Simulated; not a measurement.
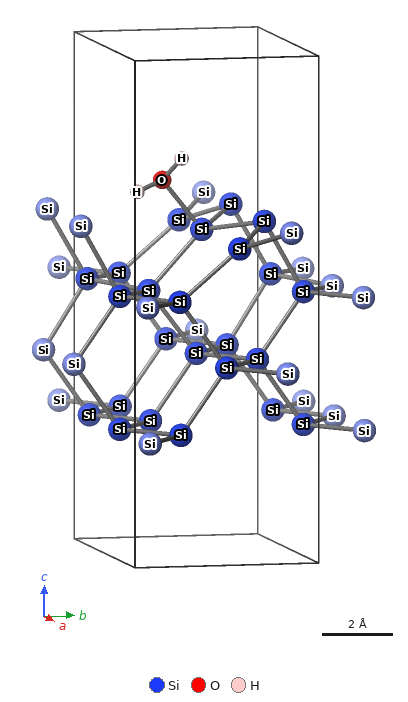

Figure 1. The structure as given in the input (ball-and-stick view of the cell of the calculation, with the vacuum cut short, seen slightly off an axis; neighbours outside the cell are drawn fainter).

**Single-point calculation of Si$_{16}$H$_{2}$O**

- system: Si$_{16}$H$_{2}$O (slab, 19 atoms in the cell)
- method: DFT PBE+D3(BJ), scalar-relativistic, plane waves, PAW, no spin polarisation

The structure derives from an entry of the Crystallography Open Database. It belongs to a series of runs on one base structure; here: the whole at its places in the relaxed adsorbed structure. Figures and captions count atoms from 1; the log counts them from 0 in places.

Log:
```
Engine: dft, aarch64-unknown-linux-gnu
Pseudopotentials: kind: paw
Pseudopotential: Si, paw, valence charge 4, recommended cutoff 420 eV (normal), Si.paw
Pseudopotential: O, paw, valence charge 6, recommended cutoff 420 eV (normal), O.paw
Pseudopotential: H, paw, valence charge 1, recommended cutoff 420 eV (normal), H.paw
Functional definition: PBE
  parameter kappa = 0.804
  parameter beta = 0.06672455060314922
  exchange = pbe_x(kappa = kappa, mu = beta*pi^2/3)
  correlation = pbe_c(beta = beta)
Crystal: 19 atoms, lattice volume = 1043.655 Å³
Basis set: ecut = 420 eV, 20337 PW (Γ), exchange–correlation on 108×80×360 points (8 copies of the dense FFT grid, shifted against one another)
Bands: 55, of which v1, the nominal top of the filled ones, is band 36 counted from 1 (35 counted from 0)
Symmetry: 1 space group operations
Space group: P1 (ITA 1), of the structure as read, at distance tolerance 1.0e-4 Å
k-points: 4 of 6 (time reversal used)
Non-local potential: Si, projectors of the file, l = 0: 2, l = 1: 2, l = 2: 2
Non-local potential: O, projectors of the file, l = 0: 2, l = 1: 2, l = 2: 1
Non-local potential: H, projectors of the file, l = 0: 2, l = 1: 1
PAW form: soft (Blöchl's): semilocal exchange-correlation on the pseudo side does not see the compensation charge
PAW one-centre angular grid: Si, 110 points (default); XC on 64 Gauss nodes
PAW one-centre angular grid: O, 110 points (default); XC on 64 Gauss nodes
PAW one-centre angular grid: H, 110 points (default); XC on 64 Gauss nodes
Initial density: superposition of atomic densities (neutral atoms: chi_scale 0, normalization atom), corrected by the library's trained network
Initial wavefunctions: pseudopotential atomic-orbital guess
Functional: x = pbe(κ = 0.804, μ = 0.2195149727645171), c = pbe(β = 0.06672455060314922)
SCF iter   1: F=—  HF=-10768.394216 eV  |F-HF|=—  |Δ(HF+E_count)|=         —  Δρ=3.65e-3  dr2=1.03e0  ethr=1.77e-3  p=0.280 e·Å  D=4.86e-2 V/Å  ΔV_dip=-1.22 eV  dr2_dipole=3.03e-1  V_vac-E_F(+/−)=3.67/4.89 eV  ⟨swp⟩=8.8  Hψ=1284  notcnv=0  defer=13
efield: sawtooth ramp at fractional position 0.9514 (placed from the atoms, in the widest stretch of the axis that holds none; the zero of the levels goes with the place), width 0.0400; the density the first Hamiltonian is built on has a dipole p = 0.280 e·Å; the dipole correction subtracts the counter field D = 4.86e-2 V/Å, which shifts the + side's vacuum level by -1.22 eV against the − side's; the planar-averaged density in the ramp window peaks in size at 7.0e-7 e/Å³
preconditioner: auto → LDOS  [metal: Δε(μ)=0.028 eV  Ē_g=7.737 eV  σ=0.050 eV  W_gap=0.29  n_scr=106 (ndim 8)  ℏωp=9.6 eV  f_vac=0.583  D(μ)=10.89/eV (n_scr^D=38)  β→1.0]
SCF iter   2: F=—  HF=-10768.338099 eV  |F-HF|=—  |Δ(HF+E_count)|=   5.61e-2  Δρ=1.84e-3  dr2=9.66e-2  ethr=1.43e-3  p=0.258 e·Å  D=4.47e-2 V/Å  ΔV_dip=-1.12 eV  dr2_dipole=2.37e-6  V_vac-E_F(+/−)=3.79/4.91 eV  ⟨swp⟩=2.8  Hψ=270  notcnv=0  defer=43
SCF iter   3: F=—  HF=-10768.323732 eV  |F-HF|=—  |Δ(HF+E_count)|=   1.44e-2  Δρ=8.78e-4  dr2=4.43e-2  ethr=1.34e-4  p=0.265 e·Å  D=4.59e-2 V/Å  ΔV_dip=-1.15 eV  dr2_dipole=1.12e-2  V_vac-E_F(+/−)=3.76/4.91 eV  ⟨swp⟩=3.0  Hψ=354  notcnv=0  defer=44
SCF iter   4: F=—  HF=-10768.321083 eV  |F-HF|=—  |Δ(HF+E_count)|=   2.65e-3  Δρ=4.37e-4  dr2=1.14e-2  ethr=6.15e-5  p=0.259 e·Å  D=4.48e-2 V/Å  ΔV_dip=-1.13 eV  dr2_dipole=3.22e-3  V_vac-E_F(+/−)=3.78/4.91 eV  ⟨swp⟩=2.0  Hψ=315  notcnv=0  defer=44
SCF iter   5: F=—  HF=-10768.320345 eV  |F-HF|=—  |Δ(HF+E_count)|=   7.38e-4  Δρ=1.47e-4  dr2=9.49e-4  ethr=1.58e-5  p=0.256 e·Å  D=4.43e-2 V/Å  ΔV_dip=-1.11 eV  dr2_dipole=1.57e-4  V_vac-E_F(+/−)=3.79/4.91 eV  ⟨swp⟩=1.0  Hψ=176  notcnv=0  defer=44
SCF iter   6: F=—  HF=-10768.320319 eV  |F-HF|=—  |Δ(HF+E_count)|=   2.57e-5  Δρ=6.25e-5  dr2=1.15e-4  ethr=1.32e-6  p=0.254 e·Å  D=4.41e-2 V/Å  ΔV_dip=-1.11 eV  dr2_dipole=5.18e-6  V_vac-E_F(+/−)=3.80/4.91 eV  ⟨swp⟩=2.2  Hψ=316  notcnv=0  defer=44
SCF iter   7: F=—  HF=-10768.320331 eV  |F-HF|=—  |Δ(HF+E_count)|=   1.14e-5  Δρ=2.27e-5  dr2=1.55e-5  ethr=1.59e-7  p=0.254 e·Å  D=4.41e-2 V/Å  ΔV_dip=-1.11 eV  dr2_dipole=2.82e-7  V_vac-E_F(+/−)=3.80/4.91 eV  ⟨swp⟩=2.2  Hψ=319  notcnv=0  defer=44
SCF iter   8: F=—  HF=-10768.320393 eV  |F-HF|=—  |Δ(HF+E_count)|=   6.21e-5  Δρ=7.78e-6  dr2=2.06e-6  ethr=2.15e-8  p=0.254 e·Å  D=4.40e-2 V/Å  ΔV_dip=-1.11 eV  dr2_dipole=9.33e-8  V_vac-E_F(+/−)=3.80/4.91 eV  ⟨swp⟩=2.8  Hψ=367  notcnv=0  defer=44
SCF iter   9: F=—  HF=-10768.320394 eV  |F-HF|=—  |Δ(HF+E_count)|=   6.58e-7  Δρ=3.11e-6  dr2=3.64e-7  ethr=2.85e-9  p=0.254 e·Å  D=4.41e-2 V/Å  ΔV_dip=-1.11 eV  dr2_dipole=1.68e-9  V_vac-E_F(+/−)=3.80/4.91 eV  ⟨swp⟩=2.8  Hψ=295  notcnv=0  defer=44
SCF iter  10: F=-10768.320394 eV  HF=-10768.320394 eV  |F-HF|=3.20e-8  |Δ(HF+E_count)|=   1.11e-7  Δρ=1.32e-6  dr2=9.34e-8  ethr=1.39e-10  p=0.254 e·Å  D=4.41e-2 V/Å  ΔV_dip=-1.11 eV  dr2_dipole=8.76e-9  V_vac-E_F(+/−)=3.80/4.91 eV  ⟨swp⟩=20.8  Hψ=1608  notcnv=0
SCF 1 converged in 10 iterations: F = -10768.320394 eV  dr2 = 9.34e-8
  greatest PAW one-centre occupation: 0.867 electrons in one spin orbital (limit 2), on the O atom at site 16 (counted from 0), in its partial waves of l = 0
```

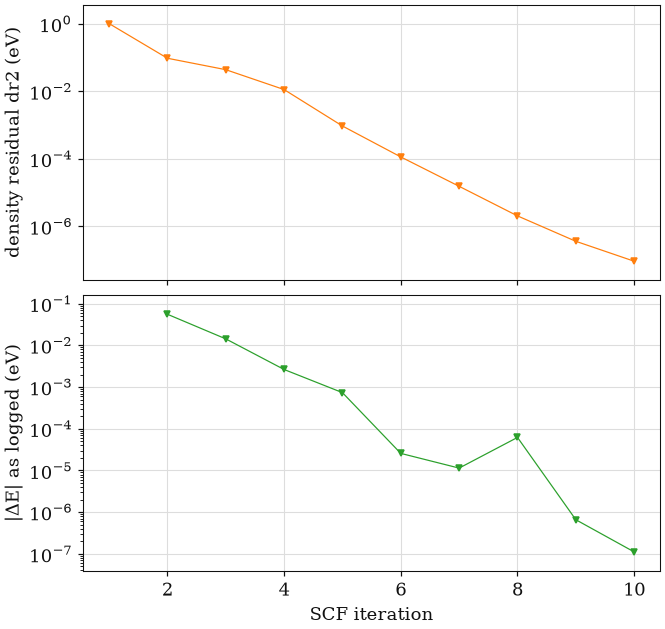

Figure 2. Convergence of the self-consistent field: density residual dr2 and size of the energy change against the SCF iteration. The residual falls at every step.

```
SCF converged after 10 iterations
Free energy (F): -10768.320394 eV
Harris-Foulkes:  -10768.320394 eV  (|F-HF|=3.20e-8)
Internal energy: -10768.305453 eV  (E = F + TS)
E sigma→0 (E₀):  -10768.312923 eV
Entropy (-TS):   -0.014941 eV (-0.786 meV/atom)
Fermi energy:    -0.937263 eV
Dipole field:    D = 0.043998 V/Å  (p = 0.253765 e·Å, saw-weighted, corrected)
Work function:   Φ+ = 3.7995 eV   Φ− = 4.9042 eV
Levels:          The Fermi level and band energies are counted from a zero that moves with the ramp; work functions are not
--- Per-component energies (eV) ---
  E_band       = -469.141899
  E_kinetic    = 833.256709
  E_local      = -21898.464291  (includes V_loc(G=0)·N_el)
  E_nonlocal   = 466.958540
  E_hartree    = 10526.989894
  E_xc         = -965.140350
  E_vxc        = -851.809614  (∫ρ·V_xc dr)
  E_paw        = -8361.468422  (= ΣΔE_a)
  E_vpaw       = -74.663317  (= ΣTr[D̂ρ^β])
  E_aug_tail   = 0.000280  (compensation charges beyond the density's cutoff)
  E_efield     = 0.005583  (sawtooth field / dipole correction)
  E_vefield    = 1.618319  (∫n·V_field dr)
  E_ewald      = 8633.930849
  E_disp       = -4.374244  (pairwise vdW)
  E_smearing   = -0.014941  (= −TS)
  E_closure    = 0.000000  (closes the sum)
  Σ components = -10768.320394   (vs F -10768.320394, Δ=0.00e0)
--- Forces (eV/Å), atoms counted from 1 ---
  atom   1  Si    -0.02968650     0.44225180     0.43658474
  atom   2  Si    -0.07812822     0.53063824     0.42841873
  atom   3  Si     0.07371480    -0.54500898     0.02949097
  atom   4  Si     0.02783918    -0.46694579    -0.08412940
  atom   5  Si    -0.06391392     0.19220432    -0.31008381
  atom   6  Si     0.09153506     0.04586960    -0.02245480
  atom   7  Si    -0.00112737    -0.15886124    -0.33494612
  atom   8  Si    -0.02700098    -0.04000165    -0.14346185
  atom   9  Si     0.00220786     0.00197869    -0.00001772
  atom  10  Si     0.00137777    -0.00142870    -0.00085147
  atom  11  Si    -0.00002946    -0.00022602     0.00332420
  atom  12  Si     0.00002624    -0.00048083     0.00244617
  atom  13  Si    -0.00078895     0.00141301    -0.00456333
  atom  14  Si     0.00467199    -0.00183167     0.00088135
  atom  15  Si    -0.00209162    -0.00152476     0.00439713
  atom  16  Si     0.00321734     0.00199420    -0.00375252
  atom  17  O      0.02061268     0.02321243     0.03111470
  atom  18  H     -0.02223555    -0.01961674    -0.03228743
  atom  19  H     -0.00020714    -0.00367278    -0.00009525
  max |Σ_I F_I| component: 3.69e-5 eV/Å
--- Band table (eV) ---
  k-point 0: bands = ["-24.2268", "-12.6322", "-11.8227", "-11.4275", "-10.8084", "-10.4550", "-10.2117", "-9.6744", "-9.2716", "-9.0017", "-8.8392", "-8.2582", "-7.7292", "-7.4010", "-6.9964", "-6.6794", "-6.5614", "-6.3686", "-4.8446", "-4.7513", "-4.5440", "-4.2571", "-4.0760", "-3.9594", "-3.5556", "-3.5054", "-3.2951", "-3.1976", "-3.0527", "-2.6334", "-2.1451", "-1.9191", "-1.6321", "-1.3523", "-1.1002", "-1.0023", "-0.9297", "-0.6120", "-0.2769", "0.0257", "0.5397", "0.7699", "0.9783", "1.1363", "1.1697", "1.4608", "1.6425", "1.9647", "2.0703", "2.1156", "2.2876", "2.5971", "2.8131", "3.0009", "3.1559"]
  k-point 1: bands = ["-24.2256", "-12.2118", "-11.8309", "-11.2117", "-10.8706", "-10.5220", "-10.2555", "-10.2314", "-9.6914", "-9.0924", "-8.7091", "-7.8399", "-7.6560", "-7.5088", "-7.4217", "-7.1874", "-6.8132", "-6.5058", "-5.4284", "-4.3989", "-4.2274", "-4.0203", "-3.9400", "-3.8068", "-3.4089", "-3.1604", "-3.0913", "-2.9280", "-2.7594", "-2.4172", "-2.0730", "-1.9022", "-1.7909", "-1.6645", "-1.0855", "-0.9963", "-0.8652", "-0.6893", "-0.3611", "0.3287", "0.8824", "1.0811", "1.2622", "1.4494", "1.6039", "1.7492", "1.9189", "2.1420", "2.2317", "2.7006", "2.7900", "2.8700", "2.9375", "3.0404", "3.1017"]
  k-point 2: bands = ["-24.2268", "-12.1785", "-12.0475", "-11.7488", "-11.0535", "-10.8187", "-10.0667", "-9.2558", "-9.1269", "-8.7352", "-8.5984", "-8.3599", "-8.2776", "-7.4231", "-7.2320", "-6.7314", "-5.2371", "-5.1349", "-5.0071", "-4.9229", "-4.3263", "-4.2978", "-4.2292", "-4.0647", "-4.0071", "-3.9155", "-3.7658", "-3.7187", "-3.0948", "-2.9637", "-2.8673", "-2.7260", "-2.1372", "-1.7588", "-1.4752", "-1.4522", "-0.6807", "-0.3187", "0.3127", "0.8135", "0.8364", "1.0359", "1.6229", "1.7441", "1.8575", "1.9765", "2.0215", "2.1938", "2.4436", "2.5526", "2.8147", "3.0430", "3.0654", "3.2359", "3.4665"]
  k-point 3: bands = ["-24.2256", "-11.9657", "-11.6256", "-11.5870", "-10.9344", "-10.4927", "-10.4111", "-10.2820", "-9.8801", "-9.6113", "-8.9963", "-7.4436", "-7.1182", "-7.0260", "-6.9589", "-6.7346", "-6.0722", "-5.8174", "-5.3241", "-5.2713", "-4.5551", "-4.5283", "-4.3971", "-4.3319", "-3.7296", "-3.7006", "-3.2576", "-3.2116", "-3.0042", "-2.9566", "-2.4862", "-2.4135", "-1.8560", "-1.5400", "-1.0365", "-0.9721", "-0.7568", "-0.6850", "-0.0593", "0.6840", "1.3248", "1.5377", "1.8716", "1.9198", "2.2506", "2.2582", "2.3492", "2.5502", "2.8781", "2.9208", "3.1718", "3.2825", "3.4253", "3.5241", "3.6892"]
```

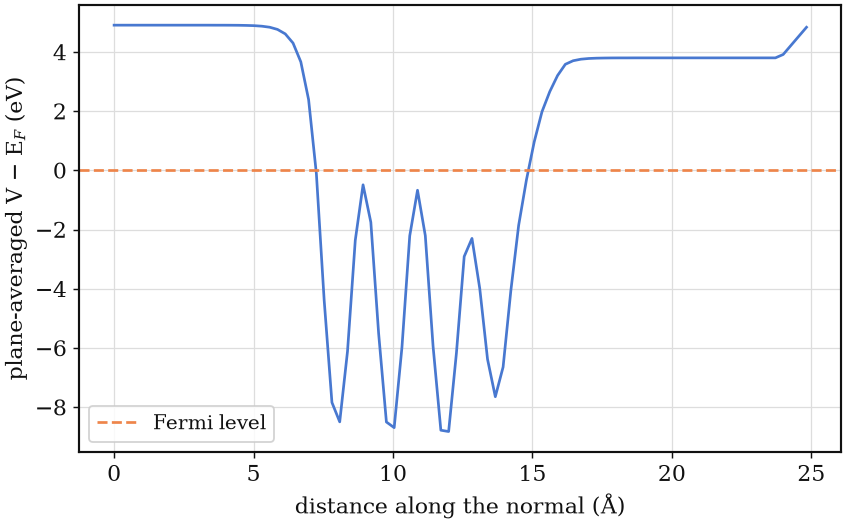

Figure 3. Plane average of the electrostatic potential energy of an electron across the cell, from the Fermi level. The vacuum level lies 3.80 eV above the Fermi level on the upper side and 4.90 eV on the lower.

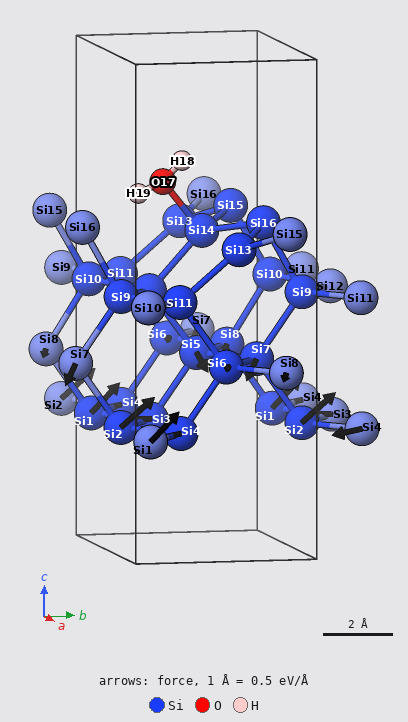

Figure 4. Forces on the atoms as black arrows (ball-and-stick view of the cell of the calculation, with the vacuum cut short, seen slightly off an axis; neighbours outside the cell are drawn fainter; atoms are numbered from 1 in the order of the input); the smallest are left out. The largest act on Si2 (0.69 eV/Å); Si1 (0.62 eV/Å); Si3 (0.55 eV/Å); Si4 (0.48 eV/Å), among others. The geometry is not a stationary point of this energy.

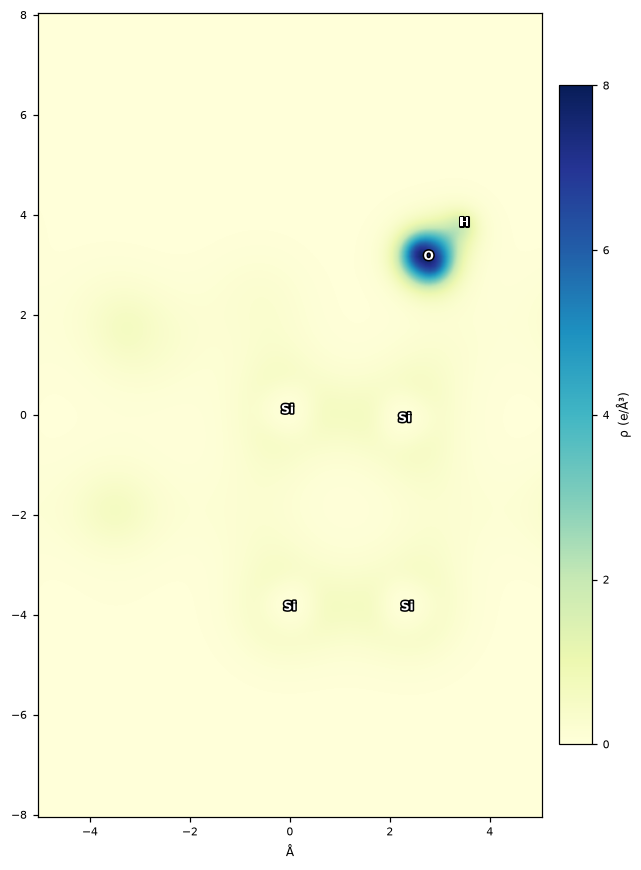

Figure 5. Valence charge density (pseudo) on the (11̄0) plane of the calculation cell, a cut from vacuum to vacuum. Atoms in the plane: Si, O and H. O–H (0.98 Å): ρ is about 3.7 e/Å³ halfway. Si–Si (2.35 Å): the density is about 0.56 e/Å³ at the midpoint, a local maximum along the line. Si–Si (2.35 Å): ρ at the midpoint is about 0.56 e/Å³, a local maximum along the line. The density dies away to nearly zero in the vacuum. The plotted fields are those of the smooth pseudo-waves, so they aren't physical inside the PAW spheres.

The run was set up as follows.

Input:
```yaml
crystal:
  lattice:
    - [7.6671877233, 0.0, 0.0]
    - [0.0, 5.4215204318, 0.0]
    - [0.0, 0.0, 25.1072907925]
  atoms:
    - { symbol: Si, position: [0.25, 0.0, 0.3186325464] }
    - { symbol: Si, position: [0.75, 0.0, 0.3186325464] }
    - { symbol: Si, position: [0.5, 0.25, 0.3186325464] }
    - { symbol: Si, position: [0.0, 0.25, 0.3186325464] }
    - { symbol: Si, position: [0.5, 0.5, 0.3949767823] }
    - { symbol: Si, position: [0.0, 0.5, 0.3949767823] }
    - { symbol: Si, position: [0.75, 0.75, 0.3949767823] }
    - { symbol: Si, position: [0.25, 0.75, 0.3949767823] }
    - { symbol: Si, position: [0.7483804932, 0.001082443, 0.4717833171] }
    - { symbol: Si, position: [0.2486124426, -0.0122831442, 0.4755408975] }
    - { symbol: Si, position: [8.5678e-06, 0.2443545936, 0.4719601071] }
    - { symbol: Si, position: [0.4962753407, 0.2412390012, 0.4687599463] }
    - { symbol: Si, position: [-0.0005556989, 0.5711595587, 0.5317783496] }
    - { symbol: Si, position: [0.5048185786, 0.527714443, 0.5378787582] }
    - { symbol: Si, position: [0.2545741794, 0.7689890237, 0.55729799] }
    - { symbol: Si, position: [0.744429957, 0.7895418115, 0.5536602411] }
    - { symbol: O, position: [0.5433879109, 0.2993522027, 0.5975574984] }
    - { symbol: H, position: [0.616642363, 0.3810064389, 0.6242468255] }
    - { symbol: H, position: [0.6103506608, 0.1422330135, 0.5868207927] }
basis:
  ecutwfc: 420
kpoints:
  mp_grid: { grid: [2, 3, 1] }
hamiltonian:
  xc: pbe
  dispersion: d3bj
scf:
  occupations: { method: gaussian, width: 0.05 }
output:
  forces: true
  eigenvalues: true
  write_density: true
  volumetric_format: npy
efield:
  axis: 3
  dipole_correction: true
  ramp_width: 0.04
```

Launch command:
```bash
dft run input.yaml --threads 2 --pin off --max-ram 5120MiB --backend cpu --events-out ev --progress --plain --runs-dir out
```

Key numbers:

```json
{"quantity": "outcome", "value": "converged"}
{"quantity": "electrons treated", "value": "72"}
{"quantity": "free energy", "value": "−10768.3204 eV"}
{"quantity": "vacuum level above the Fermi level, top face", "value": "3.80 eV"}
{"quantity": "vacuum level above the Fermi level, bottom face", "value": "4.90 eV"}
{"quantity": "Fermi energy", "value": "−0.937 eV"}
{"quantity": "gap on the k-point mesh", "value": "0.04 eV"}
{"quantity": "vacuum level above the Fermi level (upper face)", "value": "3.80 eV"}
{"quantity": "largest force (length of the vector)", "value": "0.686 eV/Å"}
{"quantity": "hardware", "value": "2 threads of Arm Neoverse V1, 24 GiB of memory available, shared host"}
{"quantity": "wall time", "value": "14 s (CPU time 28 s)"}
{"quantity": "peak memory", "value": "1 GiB"}
```
